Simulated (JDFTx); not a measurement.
**A series of single points on Ta**

System: Ta (Im-3m, 1 atom in the cell).
Method: Kohn-Sham DFT of a periodic cell, r2SCAN, SG15-PBE-1.2, no spin polarisation (JDFTx 1.7.0 (patched build)).

The 7 runs differ only in the geometry, by an even scaling of the cell at fixed fractional positions. The structure derives from an entry of the Crystallography Open Database.

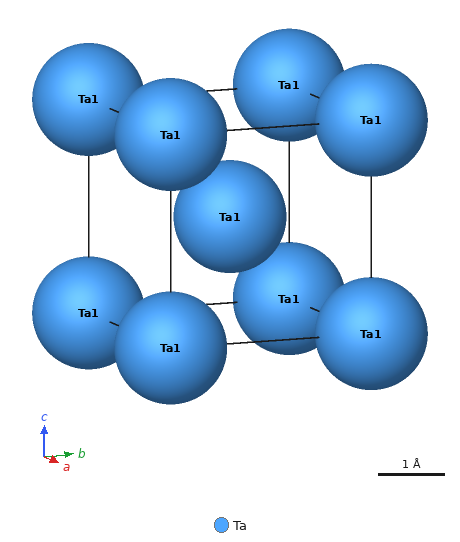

Figure 1. The structure of run 4 (spheres-only view of the cell 2 times as large as that of the calculation, set on its symmetry axes, seen slightly off an axis; atoms are numbered from 1 in the order of the input). An atom can appear more than once, as a periodic image.

### Input of run 4
```
lattice Body-Centered Cubic 6.2409339101
coords-type Lattice
ion Ta     0.0000000000     0.0000000000     0.0000000000 1

ion-species pseudo/Ta.upf
elec-cutoff 40
elec-ex-corr mgga-x-r2scan mgga-c-r2scan
kpoint-folding 9 9 9
elec-smearing Fermi 0.0018374661
elec-n-bands 20
electronic-SCF nIterations 100 energyDiffThreshold 1e-09
electronic-minimize nIterations 30 energyDiffThreshold 1e-7
forces-output-coords Cartesian

dump-name run.$VAR
dump End Ecomponents EigStats BandEigs Kpoints Forces Stress
```

Command:
```bash
jdftx -c 1 -i Ta.in -o Ta.out
```

Lattice vectors (Å) and fractional positions of run 4:
```
  -1.651280    1.651280    1.651280
   1.651280   -1.651280    1.651280
   1.651280    1.651280   -1.651280
Ta  0.000000  0.000000  0.000000
```

Run 5 has the same physical settings and fractional positions; its lattice vectors (Å) are:
```
  -1.662216    1.662216    1.662216
   1.662216   -1.662216    1.662216
   1.662216    1.662216   -1.662216
```

### Results, with one run withheld

```tsv
run	volume per atom (Å³)	free energy per atom, from the lowest run given (meV)	pressure (GPa)
1	16.930	0.00	1.91
2	17.290	0.31	−2.13
3	17.650	9.16	−5.72
4	18.010	25.69	−9.00
5	18.371	?	?
6	18.731	79.44	−14.84
7	19.091	115.72	−17.46
```

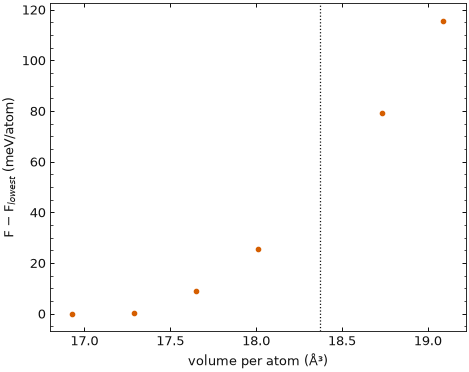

Figure 2. Free energy per atom of the runs given; the dotted line marks run 5.

Fit the runs given and predict run 5.

A cubic polynomial in V^(−2/3) (the Birch–Murnaghan form), fitted to the 6 runs given, misses them by at most 0.06 meV per atom. With x = V^(−2/3) − 0.14601 Å⁻², it reads F = 21.013 − 9425.9 x + 1.0289e+06 x² − 3.5437e+06 x³ (meV per atom). At run 5 it gives 49.32 meV per atom, and the run itself gives 49.29. The slope of the fit gives a pressure −dF/dV of −12.01 GPa there, and the run prints −12.01 GPa. The fit has its minimum at 17.093 Å³ per atom, where V d²F/dV² gives 185 GPa: the bulk modulus at this level, since symmetry fixes the shape and the positions.

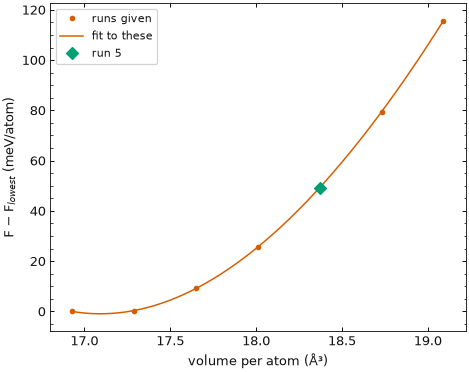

Figure 3. The fit and the withheld run.

### Some lines of the output (run 5)
```
[...]
unit cell volume = 123.971
     Etot =     -247.6988844511704713
        F =     -247.6995680263009092
	HOMO-LUMO gap: +0.001945
	Optical gap  : +0.002729 at state 5 ( [ +0.000000 +0.111111 +0.111111 ] spin 0 )
```

Notes: Points of doubt noted for this run: metagga forces on grid. Spin–orbit coupling is left out, which matters for Ta.

Time and hardware: 7 timed runs behind this (r2SCAN equation of state) needed 61 to 69 s of wall time each (median 63 s), on one thread of Intel Xeon Platinum 8488C (Sapphire Rapids). The hosts were shared, so the times are rough.
